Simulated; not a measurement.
```
Ce Al O
1.0
     4.80860    2.77625   -4.37491
     0.00000   -5.55249   -4.37491
    -4.80860    2.77625   -4.37491
Ce Al O
1 15 24
Direct
  0.89241 0.39241 0.39241
  0.35389 0.35022 0.85813
  0.35813 0.85389 0.35022
  0.85022 0.85813 0.85389
  0.65460 0.15460 0.15460
  0.15577 0.13707 0.65561
  0.15561 0.65577 0.13707
  0.63707 0.65561 0.65577
  0.35004 0.85004 0.85004
  0.84335 0.86175 0.35322
  0.85322 0.34335 0.86175
  0.36175 0.35322 0.34335
  0.14694 0.64694 0.64694
  0.64304 0.65578 0.14211
  0.64211 0.14304 0.65578
  0.15578 0.14211 0.14304
  0.59356 0.75067 0.89976
  0.08442 0.73731 0.39989
  0.10486 0.24740 0.90443
  0.58804 0.23960 0.41017
  0.59221 0.91578 0.24100
  0.09637 0.89416 0.75471
  0.14406 0.40525 0.20674
  0.59304 0.40178 0.74084
  0.39976 0.09356 0.75067
  0.91017 0.08804 0.23960
  0.89989 0.58442 0.73731
  0.40443 0.60486 0.24740
  0.25067 0.89976 0.09356
  0.74740 0.90443 0.60486
  0.73960 0.41017 0.08804
  0.23731 0.39989 0.58442
  0.74100 0.09221 0.91578
  0.24084 0.09304 0.40178
  0.25471 0.59637 0.89416
  0.70674 0.64406 0.40525
  0.41578 0.24100 0.09221
  0.90525 0.20674 0.64406
  0.90178 0.74084 0.09304
  0.39416 0.75471 0.59637
```

The SCF solution may not be the lowest one; Hubbard U of 5 eV on Ce f only; spin-polarised.

All numbers below come from DFT PBE+U, scalar-relativistic, plane waves, PAW.

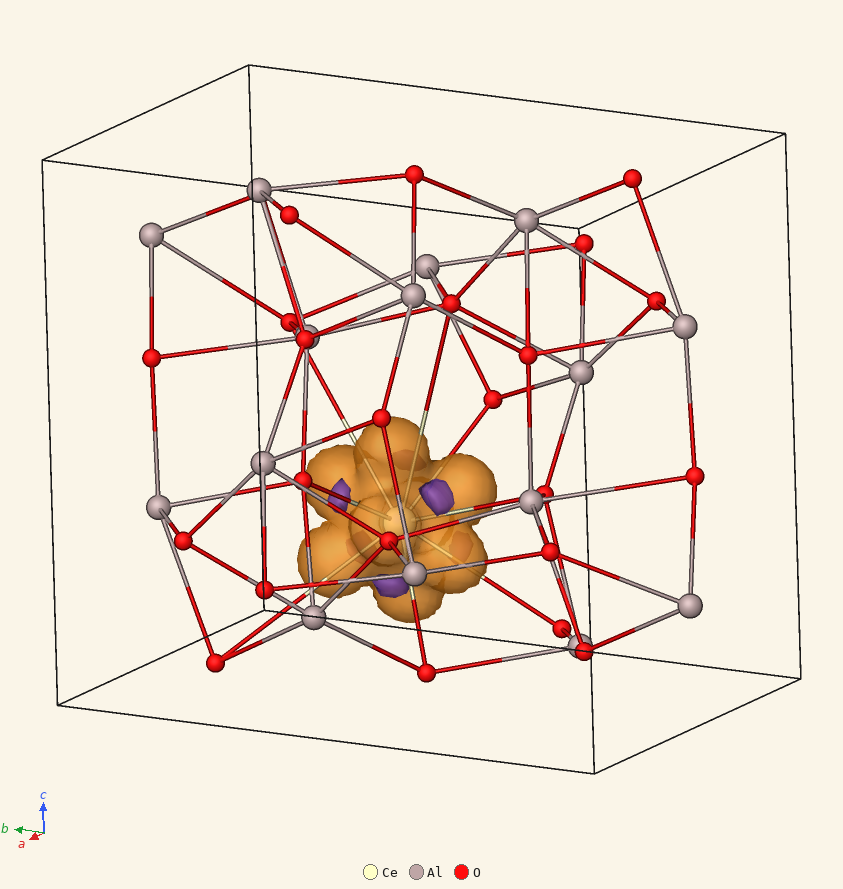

CeAl₁₅O₂₄ (cell with a defect). Isosurfaces of the spin density (up minus down) at +0.02 (orange) and −0.02 e/Å³ (purple), seen at an oblique angle. Sticks mark near contacts.

In a PAW calculation such maps are meaningful between the atoms, not at the nuclei.

**Describe the spin distribution.**

The largest spin moments sit on Ce: +0.9 μB in one cell of 40 atoms: a single local moment. The cell of the calculation (40 atoms) carries 1.0 μB of net spin moment.

Time and hardware: the PBE+U relaxation behind this (40 atoms in its input) needed 75 s of wall time on 8 threads of Arm Neoverse V1, with a peak memory of 1.3 GiB. The command was `dft run input.yaml --threads 8 --pin off --max-ram 16384MiB --backend cpu --events-out ev --progress --plain --runs-dir out`. The host was shared, and the program was a development build.
